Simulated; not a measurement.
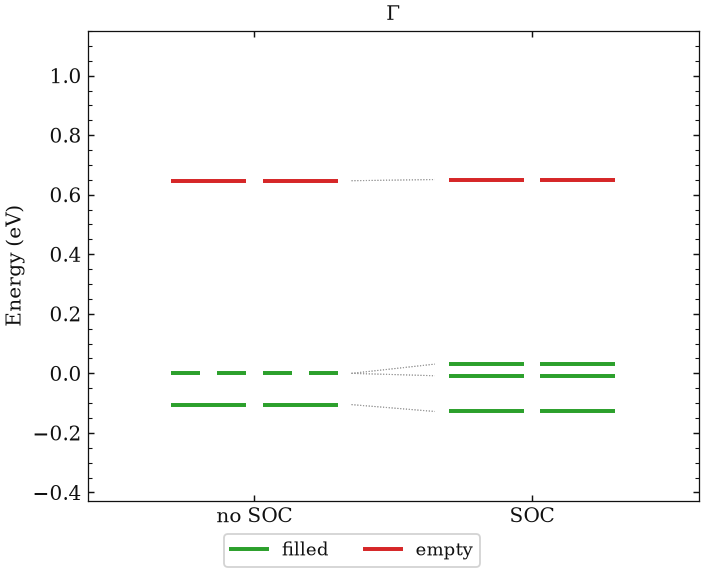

Levels at Γ, each bar one state with spin counted. Zero is the valence top without spin-orbit coupling, and the two sets are aligned on the mean of the six top valence states at Γ.

System: wurtzite InP, space group P6_3mc, 4 atoms in the cell, relaxed with r2SCAN; a = 4.170 Å, c = 6.845 Å (hexagonal axes). Run without spin-orbit coupling: PBE, built-in PAW set, 12×12×4 k mesh, 420 eV cutoff, Fermi-Dirac smearing of 0.02 eV. Run with it: PBE, built-in PAW set, 12×12×4 k mesh, 420 eV cutoff, Fermi-Dirac smearing of 0.02 eV. Neither carries moments.

**How does spin-orbit coupling change the valence top at Γ?**

Without it a twofold level lies 0.105 eV above a single one. The coupling mixes them into three pairs, the lower two 0.039 and 0.159 eV under the top one.

**What happens to the direct gaps?**

The vertical gap goes from 0.65 to 0.62 eV at Γ.

**And the smallest gap over all k points computed?**

It narrows from 0.65 eV (valence top at Γ, conduction bottom at Γ) to 0.62 eV.

LDA, GGA and most meta-GGA functionals understate gaps. The usual form of InP is zincblende.

Run times: of two timed runs behind this (inputs of 4 atoms), the shorter took 1.2 s of wall time and the longer 38 s, on 2 to 4 threads of AMD EPYC 9R45 (Zen 5) or Arm Neoverse V2. For example: PBE single point, 1.2 s on 4 threads. The hosts were shared with other jobs. The program was a development build.
